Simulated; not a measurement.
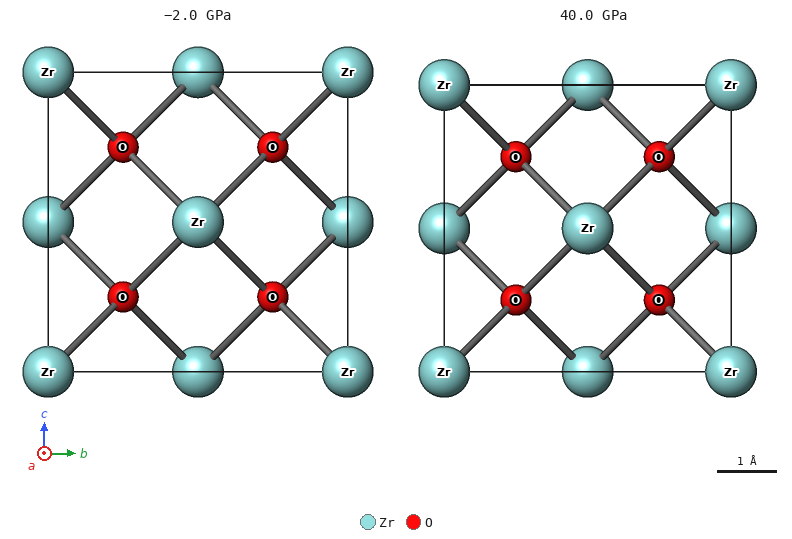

A crystal of ZrO2 (set up in Fm-3m), relaxed (cell and atoms) at several target pressures. The picture shows the first and the last member. A ball-and-stick model of the conventional cell (4 times the calculation's cell), seen along the a axis. Lengths and directions refer to the drawn axes.

Computed with an electronic-structure code: DFT PBEsol, scalar-relativistic, plane waves, PAW. (plane-wave cutoff 420 eV; k-point mesh 8 × 8 × 8; occupations gaussian; smearing width 0.02 eV; no spin polarisation; cell and atoms relaxed; force threshold 0.008 eV/Å)

```
pressure (GPa)  volume (Å³/atom)  a (Å)  band gap (eV)
          −2.0            10.909  5.078           3.31
           0.0            10.822  5.064           3.33
           2.0                 ?      ?              ?
           5.0            10.618  5.032           3.38
          10.0            10.437  5.003           3.42
          20.0            10.112  4.951           3.50
          40.0             9.581  4.863           3.63
```

### Estimate the missing row from the others, and compare with the calculation.

Murnaghan's form V = V₀(1 + B′P/B₀)^(−1/B′), with V₀ = 10.822 Å³ from the row at zero pressure, fits the other rows with B₀ = 257 GPa and B′ = 3.90 (largest miss 0.003 Å³). At 2.0 GPa it gives 10.822 × (1 + 3.90 × 2.0/257)^(−1/3.90) = 10.739 Å³ per atom. The calculation gives 10.739 Å³/atom (a = 5.051 Å). The estimate is right to the digits shown. For the gap a parabola through the rows −2.0, 0.0, 5.0 gives 3.35 eV, and the calculation 3.35 eV (semilocal gaps, lower than measured ones as a rule). From the first member to the last: Zr–Zr 3.590 → 3.438 Å, O–Zr 2.199 → 2.106 Å.

The whole series:

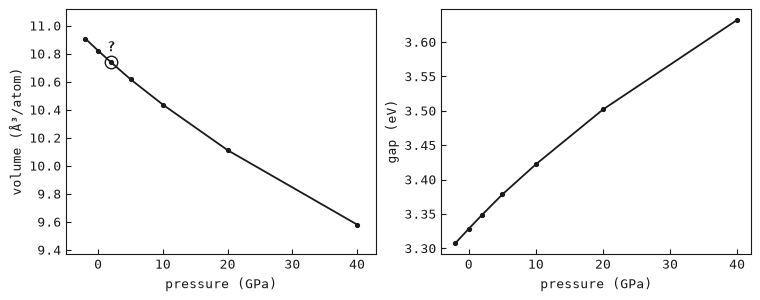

Run times: 7 of the runs behind this (inputs of 3 atoms) took 1.9 to 7.4 s of wall time each (median 2.9 s), on one thread of AMD EPYC 7R43 (Zen 3). For example: PBEsol cell relaxation, 6.5 s. Launch command: `dft run input.yaml --threads 1 --pin off --max-ram 2560MiB --backend cpu --events-out ev --progress --plain --runs-dir out`. The hosts were shared with other jobs. The program was a development build.
